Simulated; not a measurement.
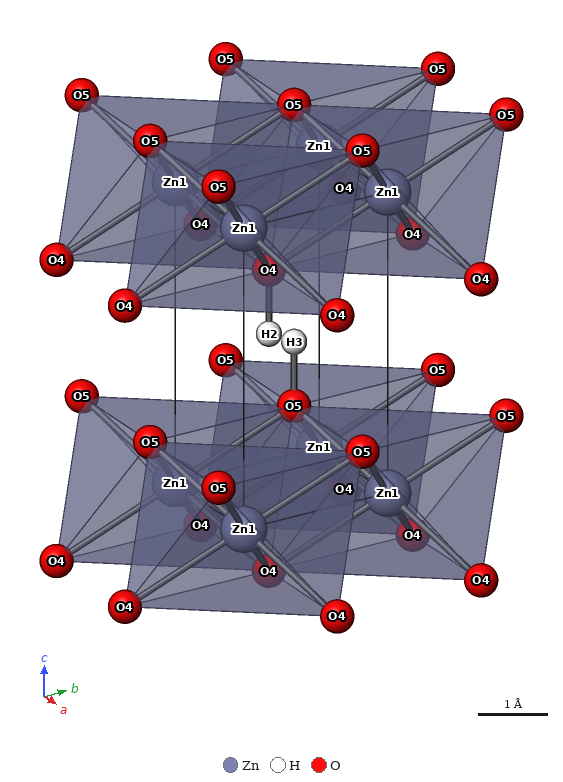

The structure (polyhedral view of the cell of the calculation, seen slightly off an axis; polyhedra are completed across the faces of the cell; atoms are numbered from 1 in the order of the input). An atom can appear more than once, as a periodic image.

## What a change does: band-structure calculation on ZnH₂O₂

System: ZnH₂O₂ (P-3m1, 5 atoms in the cell).
Method of run A: DFT, r2SCAN, plane waves, PAW, no spin polarisation.

The structure derives from a Materials Project entry. The geometry comes from this level: r2scan-rvv10. Text and figures count atoms from 1; the logs count them from 0 in places.

**The input, run A**
```yaml
crystal:
  lattice:
    - [3.174450867, 0.0, 0.0]
    - [-1.5872254335, 2.7491550939, 0.0]
    - [0.0, 0.0, 4.5243928836]
  atoms:
    - { symbol: Zn, position: [0.0, 0.0, 0.0] }
    - { symbol: H, position: [0.6666666667, 0.3333333333, 0.5585746874] }
    - { symbol: H, position: [0.3333333333, 0.6666666667, 0.4414253126] }
    - { symbol: O, position: [0.6666666667, 0.3333333333, 0.771792946] }
    - { symbol: O, position: [0.3333333333, 0.6666666667, 0.228207054] }
kpoints:
  mp_grid: { grid: [12, 12, 6] }
  band_path:
    path:
      - [0.0, 0.0, 0.0]
      - [0.5, 0.0, 0.0]
      - [0.3333333333, 0.3333333333, 0.0]
      - [0.0, 0.0, 0.5]
      - [0.5, 0.0, 0.5]
      - [0.3333333333, 0.3333333333, 0.5]
      - [0.0, 0.5, 0.0]
    npoints: 1
hamiltonian:
  xc: r2scan
scf:
  occupations: { method: fixed }
  n_extra_bands: 5
output:
  forces: true
  stress: true
  eigenvalues: true
```

Command:
```bash
dft run input.yaml --threads 2 --pin off --max-ram 3686MiB --backend cpu --events-out ev --progress --plain --runs-dir out
```

Hardware: 2 threads of Arm Neoverse V2, 24 GiB of memory available, shared host.

**Output, shortened to warnings, some set-up lines, iterations and results (run A)**
```
Basis set: ecut = 500 eV, 1007 PW (Γ), exchange–correlation on 96×96×144 points (64 copies of the dense FFT grid, shifted against one another)
Symmetry: 12 space group operations
k-points: 100 of 864
Initial density: superposition of atomic densities (neutral atoms: chi_scale 0, normalization atom), corrected by the library's trained network
[...]
SCF iter   1: F=—  HF=-4495.839092 eV  |F-HF|=—  |Δ(HF+E_count)|=         —  Δρ=1.61e-2  dr2=5.15e-2  dr2_τ=2.01e-1  ethr=1.77e-3  ⟨swp⟩=5.3  Hψ=7721  notcnv=0  defer=268
SCF iter   2: F=—  HF=-4495.798595 eV  |F-HF|=—  |Δ(HF+E_count)|=   4.05e-2  Δρ=4.39e-3  dr2=4.21e-3  dr2_τ=7.09e-4  ethr=1.98e-4  ⟨swp⟩=2.0  Hψ=4067  notcnv=0  defer=280
SCF iter   3: F=—  HF=-4495.795928 eV  |F-HF|=—  |Δ(HF+E_count)|=   2.67e-3  Δρ=3.52e-3  dr2=1.77e-3  dr2_τ=9.02e-5  ethr=1.62e-5  ⟨swp⟩=2.1  Hψ=2943  notcnv=0  defer=296
SCF iter   4: F=—  HF=-4495.795348 eV  |F-HF|=—  |Δ(HF+E_count)|=   5.80e-4  Δρ=1.25e-3  dr2=5.46e-4  dr2_τ=4.79e-5  ethr=6.82e-6  ⟨swp⟩=2.5  Hψ=2907  notcnv=0  defer=296
SCF iter   5: F=—  HF=-4495.795270 eV  |F-HF|=—  |Δ(HF+E_count)|=   7.84e-5  Δρ=1.59e-4  dr2=4.13e-6  dr2_τ=5.29e-7  ethr=2.10e-6  ⟨swp⟩=2.1  Hψ=2982  notcnv=0  defer=290
SCF iter   6: F=—  HF=-4495.795270 eV  |F-HF|=—  |Δ(HF+E_count)|=   4.05e-7  Δρ=4.86e-5  dr2=3.24e-7  dr2_τ=3.76e-8  ethr=1.59e-8  ⟨swp⟩=2.1  Hψ=2888  notcnv=0  defer=100
SCF iter   7: F=-4495.795270 eV  HF=-4495.795270 eV  |F-HF|=1.27e-8  |Δ(HF+E_count)|=   5.73e-8  Δρ=1.57e-5  dr2=4.62e-8  dr2_τ=4.61e-9  ethr=3.85e-10  ⟨swp⟩=9.8  Hψ=8854  …
SCF 1 converged in 7 iterations: F = -4495.795270 eV  dr2 = 4.62e-8
NSCF: frozen V_eff on 7 k-points
SCF converged after 7 iterations
Free energy (F): -4495.795270 eV
Harris-Foulkes:  -4495.795270 eV  (|F-HF|=1.27e-8)
Internal energy: -4495.795270 eV  (E = F + TS)
E sigma→0 (E₀):  -4495.795270 eV
Fermi energy:    4.701882 eV
--- Per-component energies (eV) ---
  E_band       = -38.328508
  E_kinetic    = 512.550477
  E_local      = -2659.887339  (includes V_loc(G=0)·N_el)
  E_nonlocal   = 725.667622
  E_hartree    = 1076.960878
  E_xc         = -287.082417
  E_vxc        = -288.663743  (∫ρ·V_xc dr)
  E_paw        = -2179.838928  (= ΣΔE_a)
  E_vpaw       = -500.038689  (= ΣTr[D̂ρ^β])
  E_aug_tail   = 0.001074  (compensation charges beyond the density's cutoff)
  E_vtau       = 18.120707  (kinetic-family band-sum trace: ∫τ·v_τ [+ j·A + Jᵃ·Aᵃ] dr)
  E_ewald      = -1683.920137
  E_core_change = -0.246501  (= ΣΔE_core)
  E_smearing   = -0.000000  (= −TS)
  E_closure    = 0.000000  (closes the sum)
  Σ components = -4495.795270   (vs F -4495.795270, Δ=0.00e0)
--- Forces (eV/Å), atoms counted from 1 ---
  atom   1  Zn     0.00000000    -0.00000000     0.00000000
  atom   2  H      0.00000000     0.00000000     0.06992403
  atom   3  H     -0.00000000    -0.00000000    -0.06992403
  atom   4  O      0.00000000    -0.00000000    -0.05972930
  atom   5  O     -0.00000000     0.00000000     0.05972930
  max |Σ_I F_I| component: 1.39e-17 eV/Å
--- Stress (GPa, compression-positive) ---
        1.298983       0.000000       0.000000
        0.000000       1.298983      -0.000000
        0.000000      -0.000000       0.796794
  P = ⅓ Tr σ = 1.1316 GPa (11.316 kbar)
```

Run B used a changed input.

**The two runs side by side**

| quantity | run A | run B |
| --- | --- | --- |
| outcome | converged | converged |
| free energy per atom (eV) | −899.1591 | −897.2511 |
| gap on the mesh (eV) | 3.20 | 2.61 |
| pressure (GPa) | 1.13 | 7.01 |
| largest force (eV/Å) | 0.070 | 0.351 |
| SCF iterations | 7 | 6 |
| irreducible k-points | 100 | 100 |
| plane waves at Γ | 1007 | 771 |
| wall time (shared host) | 4.9 s | 1.9 s |

What was changed in the input?

The change (lines with − go, lines with + come):
```diff
-  xc: r2scan
+  xc: pbe
```

The total energies belong to different methods, so their difference says nothing on which is more stable or more accurate. The gap on the mesh goes from 3.20 to 2.61 eV. The pressure goes from 1.13 to 7.01 GPa. The largest force goes from 0.070 to 0.351 eV/Å. The functional changes from r2SCAN to PBE. The SCF takes 6 iterations against 7. The default cutoff goes from 500 to 420 eV with the change. The plane waves at Γ go from 1007 to 771.

**Output, shortened to warnings, some set-up lines, iterations and results (run B)**
```
Basis set: ecut = 420 eV, 771 PW (Γ), exchange–correlation on 48×48×64 points (8 copies of the dense FFT grid, shifted against one another)
Symmetry: 12 space group operations
k-points: 100 of 864
Initial density: superposition of atomic densities (neutral atoms: chi_scale 0, normalization atom), corrected by the library's trained network
[...]
SCF iter   1: F=—  HF=-4486.254406 eV  |F-HF|=—  |Δ(HF+E_count)|=         —  Δρ=1.92e-3  dr2=1.39e-3  ethr=1.77e-3  ⟨swp⟩=4.4  Hψ=6898  notcnv=0  defer=251
SCF iter   2: F=—  HF=-4486.255896 eV  |F-HF|=—  |Δ(HF+E_count)|=   1.49e-3  Δρ=1.05e-3  dr2=2.02e-4  ethr=5.33e-6  ⟨swp⟩=2.0  Hψ=4104  notcnv=0  defer=296
SCF iter   3: F=—  HF=-4486.255638 eV  |F-HF|=—  |Δ(HF+E_count)|=   2.57e-4  Δρ=4.62e-4  dr2=5.01e-5  ethr=7.75e-7  ⟨swp⟩=2.0  Hψ=3175  notcnv=0  defer=296
SCF iter   4: F=—  HF=-4486.255507 eV  |F-HF|=—  |Δ(HF+E_count)|=   1.31e-4  Δρ=1.52e-4  dr2=3.38e-6  ethr=1.93e-7  ⟨swp⟩=2.0  Hψ=3144  notcnv=0  defer=279
SCF iter   5: F=—  HF=-4486.255503 eV  |F-HF|=—  |Δ(HF+E_count)|=   4.37e-6  Δρ=4.74e-5  dr2=3.94e-7  ethr=1.30e-8  ⟨swp⟩=2.0  Hψ=3000  notcnv=0  defer=296
SCF iter   6: F=-4486.255503 eV  HF=-4486.255503 eV  |F-HF|=5.75e-8  |Δ(HF+E_count)|=   1.47e-8  Δρ=2.22e-5  dr2=5.01e-8  ethr=3.85e-10  ⟨swp⟩=10.1  Hψ=9514  notcnv=0
SCF 1 converged in 6 iterations: F = -4486.255503 eV  dr2 = 5.01e-8
NSCF: frozen V_eff on 7 k-points
SCF converged after 6 iterations
Free energy (F): -4486.255503 eV
Harris-Foulkes:  -4486.255503 eV  (|F-HF|=5.75e-8)
Internal energy: -4486.255503 eV  (E = F + TS)
E sigma→0 (E₀):  -4486.255503 eV
Fermi energy:    5.147458 eV
--- Per-component energies (eV) ---
  E_band       = -22.135742
  E_kinetic    = 511.493467
  E_local      = -2652.223336  (includes V_loc(G=0)·N_el)
  E_nonlocal   = 722.572170
  E_hartree    = 1070.459768
  E_xc         = -301.160485
  E_vxc        = -261.621772  (∫ρ·V_xc dr)
  E_paw        = -2153.479100  (= ΣΔE_a)
  E_vpaw       = -483.274973  (= ΣTr[D̂ρ^β])
  E_aug_tail   = 0.002150  (compensation charges beyond the density's cutoff)
  E_ewald      = -1683.920137
  E_smearing   = -0.000000  (= −TS)
  E_closure    = -0.000000  (closes the sum)
  Σ components = -4486.255503   (vs F -4486.255503, Δ=0.00e0)
--- Forces (eV/Å), atoms counted from 1 ---
  atom   1  Zn     0.00000000    -0.00000000     0.00000000
  atom   2  H     -0.00000000    -0.00000000    -0.35143583
  atom   3  H      0.00000000     0.00000000     0.35143583
  atom   4  O      0.00000000    -0.00000000     0.17755948
  atom   5  O     -0.00000000     0.00000000    -0.17755948
  max |Σ_I F_I| component: 1.11e-16 eV/Å
--- Stress (GPa, compression-positive) ---
        6.633758       0.000000       0.000000
       -0.000000       6.633758      -0.000000
        0.000000      -0.000000       7.768211
  P = ⅓ Tr σ = 7.0119 GPa (70.119 kbar)
```

For run B: The cell is under a pressure of 7.0 GPa at this level, so it is not at its volume of zero pressure.
